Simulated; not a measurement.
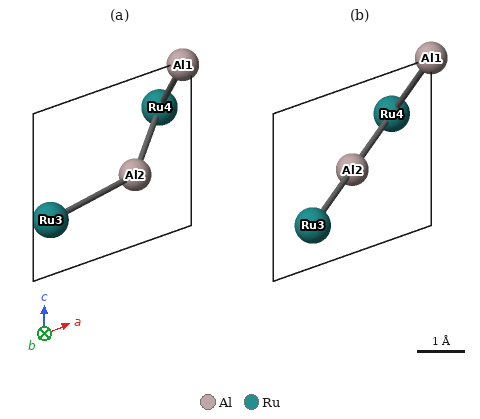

The structure of a crystal of AlRu (set up in P1) before (left) and after (right) a relaxation, at one scale.

Style: ball-and-stick. Shown: the cell of the calculation, reduced to other axes, along the b axis. Lengths and directions refer to the drawn axes.

Case: all atoms moved at random, sigma 0.25 Å for each component; relaxed back.

Computed with DFT LDA, scalar-relativistic, plane waves, PAW.

The input:
```yaml
crystal:
  lattice:
    - [-2.9537571766, 0.0, -2.9537571766]
    - [0.0, -2.9537571766, -2.9537571766]
    - [-2.9537571766, -2.9537571766, 0.0]
  atoms:
    - { symbol: Al, position: [0.0239839932, 0.0516144438, -0.022343268] }
    - { symbol: Al, position: [0.4682011021, 0.4663763292, 0.4209236253] }
    - { symbol: Ru, position: [0.3017431605, 0.2592530737, 0.3294248541] }
    - { symbol: Ru, position: [0.7060717442, 0.7227561533, 0.7719947886] }
basis:
  ecutwfc: 420
kpoints:
  mp_grid: { grid: [10, 10, 10] }
hamiltonian:
  xc: lda
scf:
  occupations: { method: gaussian, width: 0.15 }
output:
  forces: true
  stress: true
  eigenvalues: true
  write_density: true
  write_potential: true
  elf: true
  volumetric_format: npy
relax:
  adjacent_minimum: "off"
  f_tol: 0.01
  max_steps: 80
  cell: { stress_tol: 0.1 }
```

Run as
```bash
dft run input.yaml --threads 1 --pin off --max-ram 2560MiB --backend cpu --events-out ev --progress --plain --runs-dir out
```

Question: What changed between the two?

Answer: The run was cut off at its time limit before it had confirmed the relaxation, so the last structure need not be the relaxed one. After 5 geometry steps the energy has fallen by 2725 meV per atom. Largest force component: 23 eV/Å at the start, 0.0001 eV/Å at the end. The pressure goes from 74.64 to 0.00 GPa. The largest moves, 0.51 Å, are those of Al2 and Ru3. Al2 goes roughly along [−3 0 2]. By element the largest moves are Al 0.51 Å, Ru 0.50 Å. The cell stays as it was. Among the contacts that change: Al2–Ru3 1.605 → 2.558 Å, Al2–Ru3 (another image) 3.211 → 2.558 Å, Al2–Ru3 (another image) 3.001 → 2.558 Å, Ru3–Ru4 2.547 → 2.954 Å. New bonds form: Al2–Ru3 (3.21 → 2.56 Å). Bond angles that change, for instance: Ru3–Al2–Ru4 151.3° → 180.0°, Al1–Ru3–Al2 151.7° → 180.0°, Al2–Ru3–Al2 135.3° → 109.5°. The space group (tolerance 0.01 Å) goes from P1 (No. 1) to Pm-3m (No. 221). Cost: 6.1 min on 1 thread of Intel(R) Xeon(R) Platinum 8259CL CPU @ 2.50GHz (Skylake/Cascade Lake) (shared host), peak memory 0.87 GiB.
